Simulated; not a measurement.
Consider KNbO3.

```xyz
5
Lattice="4.0265 0.0000 0.0000 0.0000 4.0265 0.0000 0.0000 0.0000 4.0265" Properties=species:S:1:pos:R:3 pbc="T T T"
K     0.0000    0.0000    0.0000
Nb    2.0132    2.0132    2.0132
O     0.0000    2.0132    2.0132
O     2.0132    0.0000    2.0132
O     2.0132    2.0132    0.0000
```

Space group Pm-3m; a cell that goes back to a database of computed crystals (as listed there, or changed since), not necessarily the ambient phase.

Computed with DFT PBE, scalar-relativistic, plane waves, PAW.

**What can the converged valence pseudo-density and electron localisation function tell about the bonding?**

Nb–O (2.01 Å): ρ at the midpoint is about 0.83 e/Å³; the ELF peaks at about 0.80 in the valence shell of O, 0.6 Å from its nucleus, and drops to about 0.20 between the two atoms (no shared electron pair shows on this line).
K–O (2.85 Å): ρ is about 0.09 e/Å³ halfway; the ELF is about 0.05 at the midpoint; a closed-shell, largely ionic contact.

**Metal or insulator at this level of theory?**

It is gapped, with a Kohn–Sham gap of 1.5 eV on the k-point mesh, an upper bound to the gap of this method.

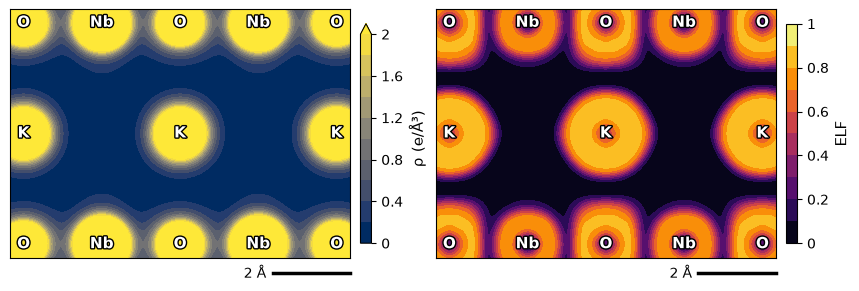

Computed valence pseudo-density and electron localisation function on the (101̄) plane of the conventional cell, in this order. 

In a PAW calculation such maps are meaningful between the atoms, not at the nuclei.

Run time: a run of the PBE cell relaxation behind this (5 atoms in its input) needed 16 s of wall time on one thread of Arm Neoverse V1. Launch command: `dft run input.yaml --threads 1 --pin off --max-ram 2560MiB --backend cpu --events-out ev --progress --plain --runs-dir out`. The host was shared with other jobs. The program was a development build.
